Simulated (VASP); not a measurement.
**Energy of CoO along an even scaling of the cell**

System: CoO (I4/mmm, 2 atoms in the cell).
Method: Kohn-Sham DFT of a periodic cell, PBE, VASP PAW PBE potentials, recommended, spin-polarised (VASP 6.6.1).

The 7 runs differ only in the geometry, by an even scaling of the cell at fixed fractional positions. The structure derives from an entry of the Crystallography Open Database.

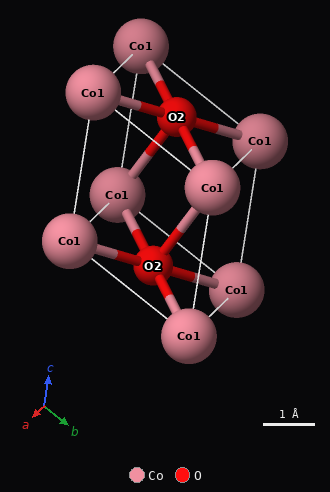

Figure 1. The structure of run 4 (ball-and-stick view of the cell of the calculation, seen slightly off an axis; atoms are numbered from 1 in the order of the input).

### INCAR of run 4
```
SYSTEM = CoO
  PREC = Accurate
  ENCUT = 520
  EDIFF = 1E-7
  ISMEAR = -1
  SIGMA = 0.05
  LREAL = .False.
  LASPH = .True.
  NELM = 150
  ALGO = Normal
  ISIF = 2
  LWAVE = .False.
  LCHARG = .False.
  ISPIN = 2
  MAGMOM = 2 0
  LORBIT = 11
  LMAXMIX = 4
  GGA = PE
  NBANDS = 18
```

### KPOINTS of run 4
```
Automatic mesh
0
Gamma
  12 12 12
  0 0 0
```

### POSCAR of run 4
```
CoO
1.0
   -1.5080000000      1.5080000000      2.1072475377
    1.5080000000     -1.5080000000      2.1072475377
    1.5080000000      1.5080000000     -2.1072475377
Co O
1 1
Direct
    0.0000000000      0.0000000000      0.0000000000
    0.5000000000      0.5000000000      0.0000000000
```

Command:
```bash
cat potpaw_PBE.64/Co/POTCAR potpaw_PBE.64/O/POTCAR > POTCAR
mpirun -np 1 vasp_std > vasp.out
```

Run 2 has the same physical settings and fractional positions; its lattice vectors (Å) are:
```
  -1.487619    1.487619    2.078768
   1.487619   -1.487619    2.078768
   1.487619    1.487619   -2.078768
```

### Results, with one run withheld

| run | volume per atom (Å³) | free energy per atom, from the lowest run given (meV) | pressure (GPa) |
| --- | --- | --- | --- |
| 1 | 9.009 | 16.81 | 9.68 |
| 2 | 9.201 | ? | ? |
| 3 | 9.392 | 1.54 | 2.79 |
| 4 | 9.584 | 0.00 | −0.55 |
| 5 | 9.776 | 2.39 | −3.76 |
| 6 | 9.967 | 8.48 | −6.75 |
| 7 | 10.159 | 18.01 | −9.51 |

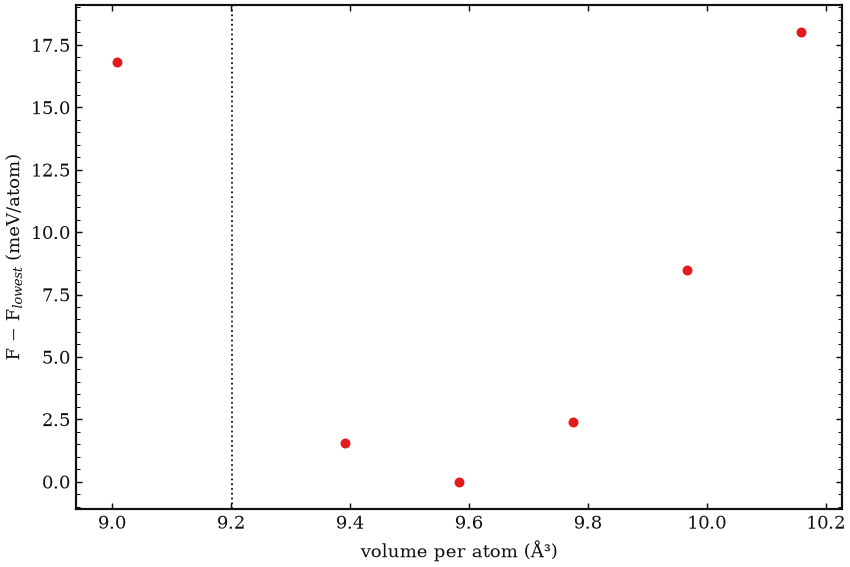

Figure 2. Free energy per atom of the runs given; the dotted line marks run 2.

What should run 2 give?

A cubic polynomial in V^(−2/3) (the Birch–Murnaghan form), fitted to the 6 runs given, misses them by at most 0.03 meV per atom. With x = V^(−2/3) − 0.22085 Å⁻², it reads F = 0.28572 − 511.13 x + 2.254e+05 x² − 1.3232e+06 x³ (meV per atom). At run 2 it gives 7.04 meV per atom, and the run itself gives 7.15. The slope of the fit gives a pressure −dF/dV of 6.36 GPa there, and the run prints 6.18 GPa. The two needn't agree exactly: the fit is approximate, and the printed stress carries an error of its own. The fit has its minimum at 9.561 Å³ per atom, where V d²F/dV² gives 162 GPa. Cell shape and fractional positions are held, so this is the stiffness under even scaling; the relaxed bulk modulus wasn't computed.

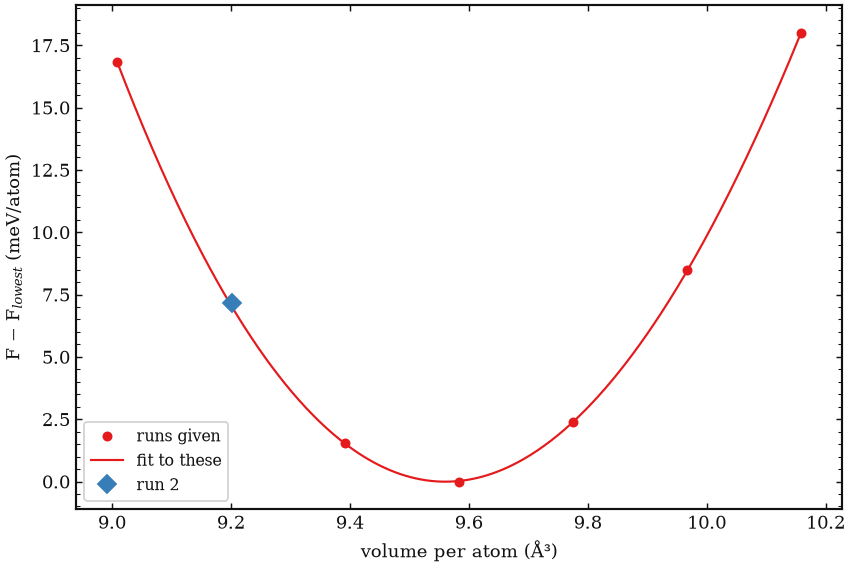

Figure 3. The fit and the withheld run.

### OSZICAR and lines of OUTCAR (run 2)
```
N       E                     dE             d eps       ncg     rms          rms(c)
DAV:   1     0.778254706301E+02    0.77825E+02   -0.65596E+03 12152   0.971E+02
DAV:   2    -0.106523352569E+02   -0.88478E+02   -0.76585E+02 12348   0.223E+02
DAV:   3    -0.153211141543E+02   -0.46688E+01   -0.45340E+01 13842   0.546E+01
DAV:   4    -0.153678327167E+02   -0.46719E-01   -0.46670E-01 14336   0.521E+00
DAV:   5    -0.153689104035E+02   -0.10777E-02   -0.10775E-02 14446   0.788E-01    0.167E+01
DAV:   6    -0.141794806276E+02    0.11894E+01   -0.14864E+01 15182   0.589E+01    0.187E+01
DAV:   7    -0.131342732007E+02    0.10452E+01   -0.58279E+00 14616   0.447E+01    0.778E+00
DAV:   8    -0.130584030297E+02    0.75870E-01   -0.32796E-01 16760   0.877E+00    0.414E+00
DAV:   9    -0.130550447120E+02    0.33583E-02   -0.11508E-01 18118   0.566E+00    0.179E+00
DAV:  10    -0.130501947871E+02    0.48499E-02   -0.28110E-02 17636   0.306E+00    0.680E-01
DAV:  11    -0.130491407805E+02    0.10540E-02   -0.15589E-02 16474   0.199E+00    0.258E-01
DAV:  12    -0.130492677700E+02   -0.12699E-03   -0.23189E-03 15912   0.518E-01    0.132E-01
DAV:  13    -0.130492749660E+02   -0.71960E-05   -0.53166E-05 13766   0.615E-02    0.130E-01
DAV:  14    -0.130492721470E+02    0.28191E-05   -0.17276E-05 16332   0.857E-02    0.117E-01
DAV:  15    -0.130491795792E+02    0.92568E-04   -0.17582E-04 15166   0.315E-01    0.457E-02
DAV:  16    -0.130491719426E+02    0.76365E-05   -0.67107E-05 15326   0.896E-02    0.294E-02
DAV:  17    -0.130491725118E+02   -0.56919E-06   -0.28749E-06 14114   0.191E-02    0.204E-02
DAV:  18    -0.130491733666E+02   -0.85475E-06   -0.12458E-06 14404   0.124E-02    0.124E-02
DAV:  19    -0.130491727737E+02    0.59286E-06   -0.65857E-07 14706   0.134E-02    0.208E-03
DAV:  20    -0.130491727144E+02    0.59326E-07   -0.10542E-07  7552   0.436E-03
   1 F= -.13049173E+02 E0= -.13031028E+02  d E =-.362895E-01  mag=     2.7156
[... from OUTCAR:]
  free energy    TOTEN  =       -13.04917271 eV
  energy without entropy =      -13.01288318  energy(sigma->0) =      -13.03102795
 E-fermi :   8.6140     XC(G=0): -12.6917     alpha+bet :-14.5222
  free  energy   TOTEN  =       -13.0491727144 eV
  energy  without entropy=      -13.0128831817  energy(sigma->0) =      -13.03102795
```

Wall-clock times with 2 atoms in the input: PBE single point, 85 s; PBE equation of state (6 runs), 88 s to 2.4 min each. They ran on one MPI rank of Intel Xeon Platinum 8488C (Sapphire Rapids). The times give a sense of scale, and aren't a controlled comparison. The hosts were shared with other jobs, which can slow a run.
